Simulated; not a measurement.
**Ge (cell with a defect): density, localisation and related maps**

Input file:

```
crystal:
  lattice:
    - [5.7610728608, 5.7610728608, -5.7610728608]
    - [-5.7610728608, -5.7610728608, -5.7610728608]
    - [-5.7610728608, 5.7610728608, 5.7610728608]
  atoms:
    - { symbol: Ge, position: [0.25, 0.0, 0.75] }
    - { symbol: Ge, position: [0.5, 0.75, 0.75] }
    - { symbol: Ge, position: [0.75, 0.5, 0.75] }
    - { symbol: Ge, position: [0.75, 0.0, 0.25] }
    - { symbol: Ge, position: [0.0, 0.0, 0.0] }
    - { symbol: Ge, position: [0.25, 0.75, 0.0] }
    - { symbol: Ge, position: [0.5, 0.5, 0.0] }
    - { symbol: Ge, position: [0.75, 0.25, 0.0] }
    - { symbol: Ge, position: [0.0, 0.25, 0.75] }
    - { symbol: Ge, position: [0.5, 0.0, 0.5] }
    - { symbol: Ge, position: [0.75, 0.75, 0.5] }
    - { symbol: Ge, position: [0.0, 0.75, 0.25] }
    - { symbol: Ge, position: [0.25, 0.5, 0.25] }
    - { symbol: Ge, position: [0.5, 0.25, 0.25] }
    - { symbol: Ge, position: [0.0, 0.5, 0.5] }
    - { symbol: Ge, position: [0.25, 0.25, 0.5] }
    - { symbol: Ge, position: [0.25, 0.5, 0.0] }
    - { symbol: Ge, position: [0.75, 0.0, 0.0] }
    - { symbol: Ge, position: [0.75, 0.5, 0.5] }
    - { symbol: Ge, position: [0.0, 0.5, 0.25] }
    - { symbol: Ge, position: [0.25, 0.25, 0.25] }
    - { symbol: Ge, position: [0.5, 0.0, 0.25] }
    - { symbol: Ge, position: [0.75, 0.75, 0.25] }
    - { symbol: Ge, position: [0.0, 0.75, 0.0] }
    - { symbol: Ge, position: [0.5, 0.5, 0.75] }
    - { symbol: Ge, position: [0.75, 0.25, 0.75] }
    - { symbol: Ge, position: [0.0, 0.25, 0.5] }
    - { symbol: Ge, position: [0.25, 0.0, 0.5] }
    - { symbol: Ge, position: [0.5, 0.75, 0.5] }
    - { symbol: Ge, position: [0.0, 0.0, 0.75] }
    - { symbol: Ge, position: [0.25, 0.75, 0.75] }
basis:
  ecutwfc: 420
  xc_grid: 2
kpoints:
  mp_grid: { grid: [3, 3, 3], shift: [0.0, 0.0, 0.0] }
hamiltonian:
  xc: pbe
scf:
  occupations: { method: gaussian, width: 0.1 }
output:
  forces: true
  stress: false
  eigenvalues: true
  write_density: true
  write_potential: true
  elf: true
  volumetric_format: npy
relax:
  adjacent_minimum: "off"
  f_tol: 0.02
  max_steps: 60
```

Launched as:

```sh
dft run input.yaml --threads 4 --pin off --max-ram 10240MiB --backend cpu --events-out ev --progress --plain --runs-dir out
```

The fields are those of the relaxed geometry.

Theory: DFT PBE, scalar-relativistic, plane waves, PAW.

Core electrons are frozen (PAW), and the valence fields are smoothed inside the atomic spheres.

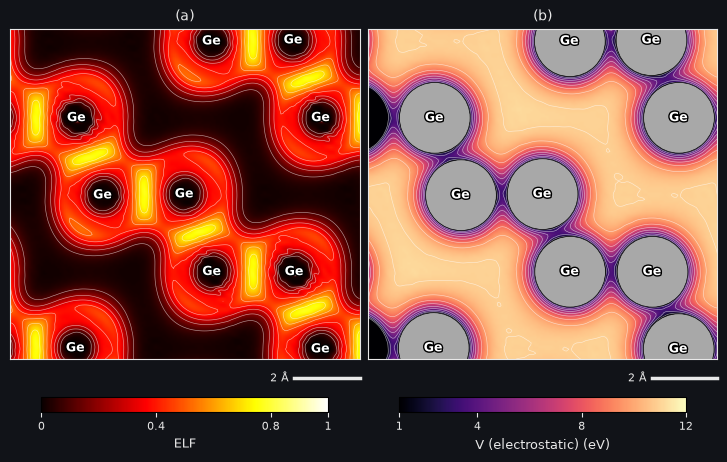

Figure 1. (a) ELF; (b) electrostatic potential (local pseudopotential plus Hartree) felt by an electron on the (001) plane of the calculation cell. Grey discs cover the atomic cores in the potential map.

Q: What does the map show?

A: Atoms in the plane: Ge.
Ge–Ge (2.49 Å): the ELF peaks at about 0.75 between the atoms.
Ge–Ge (2.52 Å): the ELF peaks at about 0.75 between the atoms.
Outside the cores the potential energy rises away from the atoms and is highest about 2.4 Å from the nearest atoms; its zero is arbitrary.

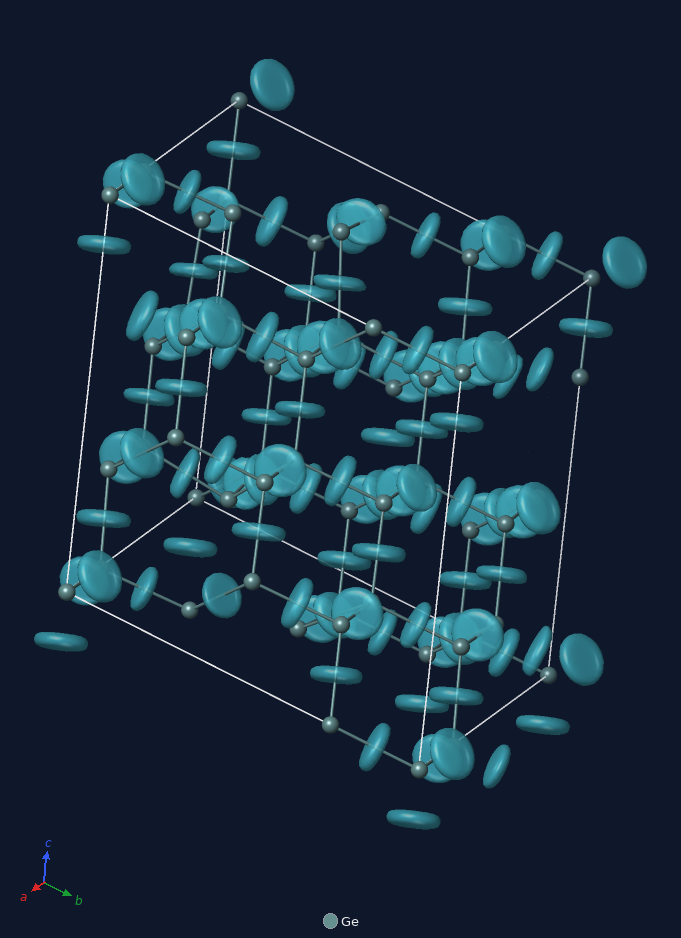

Figure 2. Isosurface of the ELF at 0.65 (cyan), seen slightly off an axis. Only the valence region is drawn (cores and ρ < 0.01 e/Å³ removed). Sticks mark near contacts.

Q: Describe the localisation domains.

A: The ELF exceeds this value in 60 regions between bonded Ge–Ge atoms, counted in one cell of 31 atoms. Regions shared between cells count once. Along the contacts the grid gives the following. Ge–Ge (2.53 Å): the ELF peaks at about 0.75 between the atoms.

Q: Does the calculation give a band gap?

A: It has no gap at the Fermi level at this level of theory.

The PBE relaxation behind this (31 atoms in its input) needed 3 min of wall time on 4 threads of Arm Neoverse V1, with a peak memory of 3.4 GiB. The host was shared, and the program was a development build.
